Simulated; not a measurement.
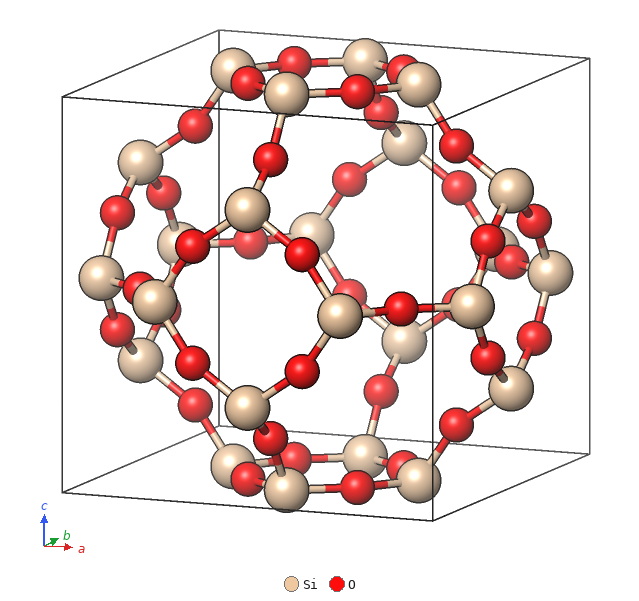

An orthographic ball-and-stick view of the structure, slightly off an axis. The conventional unit cell is outlined; an atom on or near a face, edge or corner is repeated at each equivalent position.

SiO₂, space group Im-3m (No. 229), a = 8.91 Å, b = 8.91 Å, c = 8.91 Å, α = 90.00°, β = 90.00°, γ = 90.00°.

Calculation details: unnamed code, DFT LDA, scalar-relativistic, plane waves, PAW; wavefunction cutoff 420 eV, k-points about 0.25 Å⁻¹ apart, Gaussian smearing of 0.02 eV, no spin polarisation.

Q: Classify it as metallic or gapped, with the value.

A: An insulator at this level, with a gap of 5.51 eV on the k-mesh (the true edges may lie between mesh points, so the gap can be somewhat smaller).

Its origin is a structure listed in the Materials Project. Earlier steps of the study, as a rule a relaxation of our own, may have changed the cell and positions, so they can lie some per cent off the listed ones. The program was used for an electronic-structure calculation on it.

Run time: the run behind this (18 atoms in its input, 3 SCF iterations) needed 12 s of wall time on 4 threads of virtual AMD Turin (Zen 5), with a peak memory of 0.93 GiB. The host was shared, so the time is rough. The program was a development build.
